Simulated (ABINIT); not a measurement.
## Dielectric calculation of SnO$_{2}$ (part 3 of 3)

Continued. System: SnO$_{2}$ (P4₂/mnm, 6 atoms in the cell). Method: Kohn-Sham DFT of a periodic cell, PBE, PseudoDojo NC SR PBE v0.4.1 standard, no spin polarisation (ABINIT 10.8.3); cutoff 952.4 eV, 4×4×6 k-mesh, fixed occupations. The structure derives from an entry of the Crystallography Open Database.

Geometry of the input (Å; fractional positions):
```
4.7380  0.0000  0.0000
0.0000  4.7380  0.0000
0.0000  0.0000  3.1865
Sn 0.5000  0.5000  0.5000
Sn 0.0000  0.0000  0.0000
O  0.8071  0.1929  0.5000
O  0.6929  0.6929  0.0000
O  0.1929  0.8071  0.5000
O  0.3071  0.3071  0.0000
```

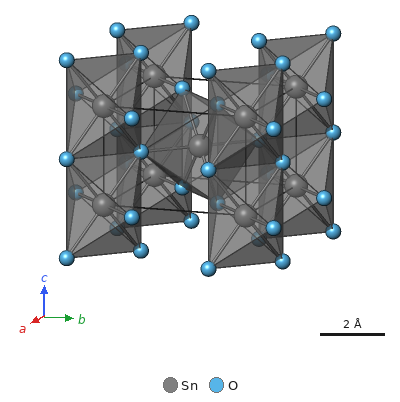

**Figure 1.** The structure (polyhedral view of the cell of the calculation, seen slightly off an axis; polyhedra are completed across the faces of the cell). An atom can appear more than once, as a periodic image.

Log, continued
```
 2DEtotal=   -0.9815212173E+02 Ha. Also 2DEtotal=   -0.267085529532E+04 eV
    (  non-var. 2DEtotal :   -9.8152121727E+01 Ha)
================================================================================

 ---- first-order wavefunction calculations are completed ----

 Total localisation tensor (bohr^2) in cartesian coordinates
  WARNING : still subject to testing - especially symmetries.
      direction              matrix element
   alpha     beta       real part   imaginary part
     1        1       0.6422740260   -0.0000000000
     1        2       0.0000000000    0.0000000000
     1        3       0.0000000000    0.0000000000
     2        1       0.0000000000    0.0000000000
     2        2       0.6422740276    0.0000000000
     2        3       0.0000000000    0.0000000000
     3        1       0.0000000000    0.0000000000
     3        2       0.0000000000    0.0000000000
     3        3       0.6790596421   -0.0000000000

 respfn : d/dk was computed, but no 2DTE, so no DDB output.

================================================================================
== DATASET  3 ==================================================================

--- !DatasetInfo
iteration_state: {dtset: 3, }
dimensions: {natom: 6, nkpt: 48, mband: 26, nsppol: 1, nspinor: 1, nspden: 1, mpw: 4803, }
cutoff_energies: {ecut:  35.0, pawecutdg:  -1.0, }
electrons: {nelect:   5.20000000E+01, charge:   0.00000000E+00, occopt:   1.00000000E+00, tsmear:   1.00000000E-02, }
meta: {optdriver: 1, rfelfd: 3, }
...

 mkfilename : getwfk/=0, take file _WFK from output of DATASET   1.

 mkfilename : getddk/=0, take file _1WF from output of DATASET   2.

 Exchange-correlation functional for the present dataset will be:
  GGA: Perdew-Burke-Ernzerhof functional - ixc=11
  J.P.Perdew, K.Burke, M.Ernzerhof, PRL 77, 3865 (1996)

 Real(R)+Recip(G) space primitive vectors, cartesian coordinates (Bohr,Bohr^-1):
 R(1)=  8.9535224  0.0000000  0.0000000  G(1)=  0.1116879  0.0000000  0.0000000
 R(2)=  0.0000000  8.9535224  0.0000000  G(2)=  0.0000000  0.1116879  0.0000000
 R(3)=  0.0000000  0.0000000  6.0216123  G(3)=  0.0000000  0.0000000  0.1660685
 Unit cell volume ucvol=  4.8272594E+02 bohr^3
 Angles (23,13,12)=  9.00000000E+01  9.00000000E+01  9.00000000E+01 degrees
 setup1 : take into account q-point for computing boxcut.

 getcut: wavevector=  0.0000  0.0000  0.0000  ngfft=  48  48  36
         ecut(hartree)=     35.000   => boxcut(ratio)=   2.01302
--------------------------------------------------------------------------------

 ==>  initialize data related to q vector <==

 The list of irreducible perturbations for this q vector is:
    1)    idir= 1    ipert=   8
    2)    idir= 3    ipert=   8

================================================================================

 The perturbation idir=   2  ipert=   8 is
 symmetric of a previously calculated perturbation.
 So, its SCF calculation is not needed.

--------------------------------------------------------------------------------
 Perturbation wavevector (in red.coord.)   0.000000  0.000000  0.000000
 Perturbation : homogeneous electric field along direction   1
 The set of symmetries contains only one element for this perturbation.
 symkpt : not enough symmetry to change the number of k points.

--------------------------------------------------------------------------------

--------------------------------------------------------------------------------

 Initialisation of the first-order wave-functions :
  ireadwf=   0

--- !BeginCycle
iteration_state: {dtset: 3, }
solver: {iscf: 7, nstep: 80, nline: 4, wfoptalg: 0, }
tolerances: {tolvrs: 1.00E-09, }
...

     iter   2DEtotal(Ha)        deltaE(Ha) residm    vres2
-ETOT  1  -58.893064678814     -5.889E+01 3.778E+00 7.302E+03
 ETOT  2  -60.339624595371     -1.447E+00 5.338E-02 3.344E+03
 ETOT  3  -61.549062310976     -1.209E+00 1.441E-02 1.473E+03
 ETOT  4  -62.173726620566     -6.247E-01 1.828E-03 2.838E+01
 ETOT  5  -62.187837143938     -1.411E-02 5.654E-04 2.139E+00
 ETOT  6  -62.188712623607     -8.755E-04 3.048E-05 2.212E-01
 ETOT  7  -62.188836972213     -1.243E-04 1.089E-05 6.723E-04
 ETOT  8  -62.188840388599     -3.416E-06 7.924E-07 9.015E-05
 ETOT  9  -62.188840830269     -4.417E-07 2.398E-07 6.762E-05
 ETOT 10  -62.188840914628     -8.436E-08 1.365E-08 5.448E-06
 ETOT 11  -62.188840926226     -1.160E-08 5.765E-09 6.730E-08
 ETOT 12  -62.188840927718     -1.492E-09 3.829E-10 1.174E-08
 ETOT 13  -62.188840927945     -2.269E-10 1.356E-10 8.007E-09
 ETOT 14  -62.188840927986     -4.039E-11 1.078E-11 2.468E-10

 At SCF step   14       vres2   =  2.47E-10 < tolvrs=  1.00E-09 =>converged.
-open ddk wf file :runo_DS2_1WF19
-open ddk wf file :runo_DS2_1WF20
-open ddk wf file :runo_DS2_1WF21
================================================================================

 ----iterations are completed or convergence reached----

 Mean square residual over all n,k,spin=   60.371E-15; max=  10.782E-12

 2DEtotal=   -0.6218884093E+02 Ha. Also 2DEtotal=   -0.169224457068E+04 eV
    (  non-var. 2DEtotal :   -6.2188836050E+01 Ha)

--------------------------------------------------------------------------------
 Perturbation wavevector (in red.coord.)   0.000000  0.000000  0.000000
 Perturbation : homogeneous electric field along direction   3
 The set of symmetries contains only one element for this perturbation.
 symkpt : not enough symmetry to change the number of k points.

--------------------------------------------------------------------------------

--------------------------------------------------------------------------------

 Initialisation of the first-order wave-functions :
  ireadwf=   0

--- !BeginCycle
iteration_state: {dtset: 3, }
solver: {iscf: 7, nstep: 80, nline: 4, wfoptalg: 0, }
tolerances: {tolvrs: 1.00E-09, }
...

     iter   2DEtotal(Ha)        deltaE(Ha) residm    vres2
-ETOT  1  -149.77249745481     -1.498E+02 6.442E+00 3.475E+03
 ETOT  2  -153.19134008360     -3.419E+00 1.910E-01 4.085E+02
 ETOT  3  -153.55207562338     -3.607E-01 9.390E-03 5.360E+01
 ETOT  4  -153.59350827969     -4.143E-02 8.186E-04 2.769E-01
 ETOT  5  -153.59417193038     -6.637E-04 8.690E-05 1.246E-02
 ETOT  6  -153.59422310461     -5.117E-05 6.584E-06 1.486E-04
 ETOT  7  -153.59422759832     -4.494E-06 1.486E-06 8.595E-06
 ETOT  8  -153.59422806121     -4.629E-07 8.865E-08 4.375E-07
 ETOT  9  -153.59422811317     -5.197E-08 2.754E-08 1.624E-08
 ETOT 10  -153.59422811931     -6.136E-09 1.651E-09 4.675E-09
 ETOT 11  -153.59422812007     -7.590E-10 5.283E-10 2.378E-10

 At SCF step   11       vres2   =  2.38E-10 < tolvrs=  1.00E-09 =>converged.
-open ddk wf file :runo_DS2_1WF19
-open ddk wf file :runo_DS2_1WF20
-open ddk wf file :runo_DS2_1WF21
================================================================================

 ----iterations are completed or convergence reached----

 Mean square residual over all n,k,spin=   19.248E-13; max=  52.832E-11

 2DEtotal=   -0.1535942281E+03 Ha. Also 2DEtotal=   -0.417951186653E+04 eV
    (  non-var. 2DEtotal :   -1.5359420590E+02 Ha)
================================================================================

 ---- first-order wavefunction calculations are completed ----

 ==> Compute Derivative Database <==
 The violation of the charge neutrality conditions
 by the effective charges is as follows :
    atom        electric field
 displacement     direction
       1               1        0.012467        0.000000
       1               2        0.000000        0.000000
       1               3        0.000000        0.000000
       2               1        0.000000        0.000000
       2               2        0.012467        0.000000
       2               3        0.000000        0.000000
       3               1        0.000000        0.000000
       3               2        0.000000        0.000000
       3               3        0.017150        0.000000

 Effective charge tensors after
 imposition of the charge neutrality (if requested by user),
 and eventual restriction to some part :
   atom    displacement
         1         1    4.142264E+00   -4.754628E-01    0.000000E+00
         1         2   -4.754628E-01    4.142264E+00    0.000000E+00
         1         3    0.000000E+00    0.000000E+00    4.550979E+00
         2         1    4.142264E+00    4.754628E-01    0.000000E+00
         2         2    4.754628E-01    4.142264E+00    0.000000E+00
         2         3    0.000000E+00    0.000000E+00    4.550979E+00
         3         1   -2.071132E+00    7.283390E-01    0.000000E+00
         3         2    7.283390E-01   -2.071132E+00    0.000000E+00
         3         3    0.000000E+00    0.000000E+00   -2.275489E+00
         4         1   -2.071132E+00   -7.283390E-01    0.000000E+00
         4         2   -7.283390E-01   -2.071132E+00    0.000000E+00
         4         3    0.000000E+00    0.000000E+00   -2.275489E+00
         5         1   -2.071132E+00    7.283390E-01    0.000000E+00
         5         2    7.283390E-01   -2.071132E+00    0.000000E+00
         5         3    0.000000E+00    0.000000E+00   -2.275489E+00
         6         1   -2.071132E+00   -7.283390E-01    0.000000E+00
         6         2   -7.283390E-01   -2.071132E+00    0.000000E+00
         6         3    0.000000E+00    0.000000E+00   -2.275489E+00
 Now, the imaginary part of the dynamical matrix is zeroed

  Dielectric tensor, in cartesian coordinates,
     j1       j2             matrix element
  dir pert dir pert     real part    imaginary part

   1    8   1    8         4.2873789175        -0.0000000000

   2    8   2    8         4.2873789175        -0.0000000000

   3    8   3    8         4.6723993591        -0.0000000000

  Effective charges, in cartesian coordinates,
  (from electric field response)
   if specified in the inputs, charge neutrality has been imposed
     j1       j2             matrix element
  dir pert dir pert     real part    imaginary part

   1    1   1    8         4.1422644556         0.0000000000
   2    1   1    8        -0.4754627794         0.0000000000
   1    2   1    8         4.1422644556         0.0000000000
   2    2   1    8         0.4754627794         0.0000000000
   1    3   1    8        -2.0711322279         0.0000000000
   2    3   1    8         0.7283390449         0.0000000000
   1    4   1    8        -2.0711322279         0.0000000000
   2    4   1    8        -0.7283390449         0.0000000000
   1    5   1    8        -2.0711322279         0.0000000000
   2    5   1    8         0.7283390449         0.0000000000
   1    6   1    8        -2.0711322279         0.0000000000
   2    6   1    8        -0.7283390449         0.0000000000

   1    1   2    8        -0.4754627794         0.0000000000
   2    1   2    8         4.1422644556         0.0000000000
   1    2   2    8         0.4754627794         0.0000000000
   2    2   2    8         4.1422644556         0.0000000000
   1    3   2    8         0.7283390449         0.0000000000
   2    3   2    8        -2.0711322279         0.0000000000
   1    4   2    8        -0.7283390449         0.0000000000
   2    4   2    8        -2.0711322279         0.0000000000
   1    5   2    8         0.7283390449         0.0000000000
   2    5   2    8        -2.0711322279         0.0000000000
   1    6   2    8        -0.7283390449         0.0000000000
   2    6   2    8        -2.0711322279         0.0000000000

   3    1   3    8         4.5509785654         0.0000000000
   3    2   3    8         4.5509785654         0.0000000000
   3    3   3    8        -2.2754892828         0.0000000000
   3    4   3    8        -2.2754892828         0.0000000000
   3    5   3    8        -2.2754892828         0.0000000000
   3    6   3    8        -2.2754892828         0.0000000000

== END DATASET(S) ==============================================================
================================================================================

 -outvars: echo values of variables after computation  --------
            acell      1.8897261259E+00  1.8897261259E+00  1.8897261259E+00 Bohr
           etotal1    -2.2378644619E+02
           etotal2    -9.8152121732E+01
           etotal3    -1.5359422812E+02
            fcart1    -0.0000000000E+00 -0.0000000000E+00 -0.0000000000E+00
                      -0.0000000000E+00 -0.0000000000E+00 -0.0000000000E+00
                      -3.8841077373E-03  3.8841077373E-03 -0.0000000000E+00
                       3.8841077373E-03  3.8841077373E-03 -0.0000000000E+00
                       3.8841077373E-03 -3.8841077373E-03 -0.0000000000E+00
                      -3.8841077373E-03 -3.8841077373E-03 -0.0000000000E+00
            fcart3     0.0000000000E+00  0.0000000000E+00  0.0000000000E+00
                       0.0000000000E+00  0.0000000000E+00  0.0000000000E+00
                       0.0000000000E+00  0.0000000000E+00  0.0000000000E+00
                       0.0000000000E+00  0.0000000000E+00  0.0000000000E+00
                       0.0000000000E+00  0.0000000000E+00  0.0000000000E+00
                       0.0000000000E+00  0.0000000000E+00  0.0000000000E+00
            rprim      4.7380000000E+00  0.0000000000E+00  0.0000000000E+00
                       0.0000000000E+00  4.7380000000E+00  0.0000000000E+00
                       0.0000000000E+00  0.0000000000E+00  3.1865000000E+00
           strten1    -3.2899996013E-04 -3.2899996013E-04 -4.5461199049E-04
                       0.0000000000E+00  0.0000000000E+00  0.0000000000E+00
           strten3     0.0000000000E+00  0.0000000000E+00  0.0000000000E+00
                       0.0000000000E+00  0.0000000000E+00  0.0000000000E+00
           xangst      2.3690000000E+00  2.3690000000E+00  1.5932500000E+00
                       0.0000000000E+00  0.0000000000E+00  0.0000000000E+00
                       3.8240398000E+00  9.1396020000E-01  1.5932500000E+00
                       3.2829602000E+00  3.2829602000E+00  0.0000000000E+00
                       9.1396020000E-01  3.8240398000E+00  1.5932500000E+00
                       1.4550398000E+00  1.4550398000E+00  0.0000000000E+00
             xred      5.0000000000E-01  5.0000000000E-01  5.0000000000E-01
                       0.0000000000E+00  0.0000000000E+00  0.0000000000E+00
                       8.0710000000E-01  1.9290000000E-01  5.0000000000E-01
                       6.9290000000E-01  6.9290000000E-01  0.0000000000E+00
                       1.9290000000E-01  8.0710000000E-01  5.0000000000E-01
                       3.0710000000E-01  3.0710000000E-01  0.0000000000E+00
 Calculation completed.
```

File anaddb.abo
```
.Version 10.8.3 of ANADDB
================================================================================

 -outvars_anaddb: echo values of input variables ----------------------

 Flags :
     dieflag         2
 Miscellaneous information :
         asr         1

================================================================================

 read the DDB information and perform some checks

  ==== Info on the Cryst% object ====
 Real(R)+Recip(G) space primitive vectors, cartesian coordinates (Bohr,Bohr^-1):
 R(1)=  8.9535224  0.0000000  0.0000000  G(1)=  0.1116879  0.0000000  0.0000000
 R(2)=  0.0000000  8.9535224  0.0000000  G(2)=  0.0000000  0.1116879  0.0000000
 R(3)=  0.0000000  0.0000000  6.0216123  G(3)=  0.0000000  0.0000000  0.1660685
 Unit cell volume ucvol=  4.8272594E+02 bohr^3
 Angles (23,13,12)=  9.00000000E+01  9.00000000E+01  9.00000000E+01 degrees
 Time-reversal symmetry is present
 Reduced atomic positions [iatom, xred, symbol]:
    1)    0.5000000  0.5000000  0.5000000  Sn
    2)    0.0000000  0.0000000  0.0000000  Sn
    3)    0.8071000  0.1929000  0.5000000   O
    4)    0.6929000  0.6929000  0.0000000   O
    5)    0.1929000  0.8071000  0.5000000   O
    6)    0.3071000  0.3071000  0.0000000   O

 DDB file with 3 blocks has been read.

================================================================================

 Dielectric Tensor and Effective Charges

 anaddb : Zero the imaginary part of the Dynamical Matrix at Gamma,
   and impose the ASR on the effective charges

 The violation of the charge neutrality conditions
 by the effective charges is as follows :
    atom        electric field
 displacement     direction
       1               1        0.012467        0.000000
       1               2        0.000000        0.000000
       1               3        0.000000        0.000000
       2               1        0.000000        0.000000
       2               2        0.012467        0.000000
       2               3        0.000000        0.000000
       3               1        0.000000        0.000000
       3               2        0.000000        0.000000
       3               3        0.017150        0.000000

 Effective charge tensors after
 imposition of the charge neutrality (if requested by user),
 and eventual restriction to some part :
   atom    displacement
         1         1    4.142264E+00   -4.754628E-01    0.000000E+00
         1         2   -4.754628E-01    4.142264E+00    0.000000E+00
         1         3    0.000000E+00    0.000000E+00    4.550979E+00
         2         1    4.142264E+00    4.754628E-01    0.000000E+00
         2         2    4.754628E-01    4.142264E+00    0.000000E+00
         2         3    0.000000E+00    0.000000E+00    4.550979E+00
         3         1   -2.071132E+00    7.283390E-01    0.000000E+00
         3         2    7.283390E-01   -2.071132E+00    0.000000E+00
         3         3    0.000000E+00    0.000000E+00   -2.275489E+00
         4         1   -2.071132E+00   -7.283390E-01    0.000000E+00
         4         2   -7.283390E-01   -2.071132E+00    0.000000E+00
         4         3    0.000000E+00    0.000000E+00   -2.275489E+00
         5         1   -2.071132E+00    7.283390E-01    0.000000E+00
         5         2    7.283390E-01   -2.071132E+00    0.000000E+00
         5         3    0.000000E+00    0.000000E+00   -2.275489E+00
         6         1   -2.071132E+00   -7.283390E-01    0.000000E+00
         6         2   -7.283390E-01   -2.071132E+00    0.000000E+00
         6         3    0.000000E+00    0.000000E+00   -2.275489E+00
 Now, the imaginary part of the dynamical matrix is zeroed

================================================================================

 anaddb : the run completed successfully.
```

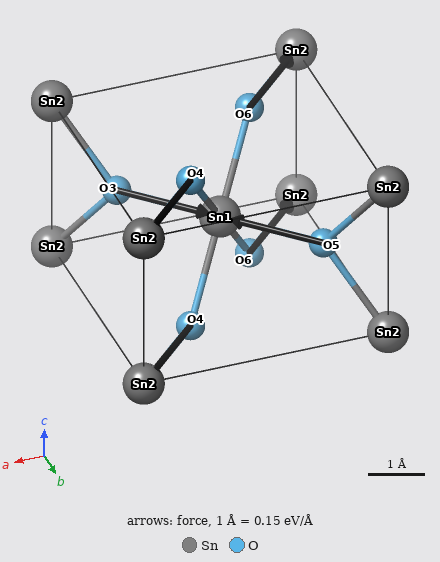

**Figure 2.** Forces on the atoms as black arrows (ball-and-stick view of the cell of the calculation, seen at an oblique angle; atoms are numbered from 1 in the order of the input). The largest act on all 4 O atoms (0.28 eV/Å). The geometry is not a stationary point of this energy.

Key numbers

```tsv
quantity	value
outcome	converged
space group (tolerance 0.01 Å)	P4₂/mnm (136)
electrons treated	52
free energy	−6089.5394 eV
Fermi energy	4.538 eV
pressure	10.91 GPa
largest force (length of the vector)	0.282 eV/Å
ε∞ (xx, yy, zz)	4.29, 4.29, 4.67
Born charges (mean of the diagonal)	Sn1, Sn2 (4.28 e); all 4 O atoms (−2.14 e)
```

Notes

Points of doubt noted for this run: cutoff too low for stress. The cell is under a pressure of 10.9 GPa at this level, so it is not at its volume of zero pressure.
